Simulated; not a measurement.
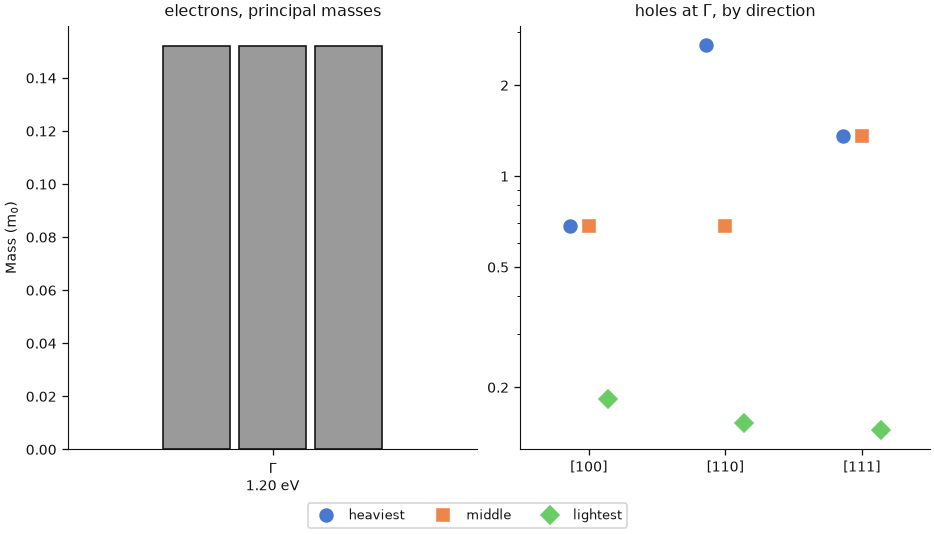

Effective masses at the band extrema of zincblende AgI, space group F-43m, 2 atoms in the primitive cell, in a cell relaxed beforehand (cubic a = 6.450 Å), in units of the free-electron mass, from finite differences of the levels. Left, the three principal masses of each conduction valley, with its energy above the valence top; right, the masses of the bands that meet at the valence top.

Computed with an electronic-structure code: PBEsol, built-in PAW set, no spin polarisation, no spin-orbit coupling, 8×8×8 k mesh, 420 eV cutoff, fixed occupations.

**What are the masses of the lowest valley?**

It lies at Γ, 1.20 eV above the valence top, and is isotropic with m* = 0.152.

**How do the hole masses depend on direction?**

Along [100] 0.681, 0.681 and 0.183; along [110] 2.71, 0.681 and 0.152; along [111] 1.36, 1.36 and 0.144.

Spin-orbit coupling is left out, which matters for I. The PAW data sets were made with another functional. LDA, GGA and most meta-GGA functionals understate gaps. Without spin-orbit coupling the bands that meet at the top aren't the heavy and light holes of experiment. An understated gap makes light masses too light.

Cost: the run behind this (2 atoms in its input) took 4.8 s on one thread of Intel Xeon Platinum 8488C (Sapphire Rapids), with a peak memory of 0.33 GiB. The command was `dft run input.yaml --threads 1 --pin off --max-ram 3072MiB --backend cpu --events-out ev --progress --plain --runs-dir out`. The host was shared, so the time is rough. The program was a development build.
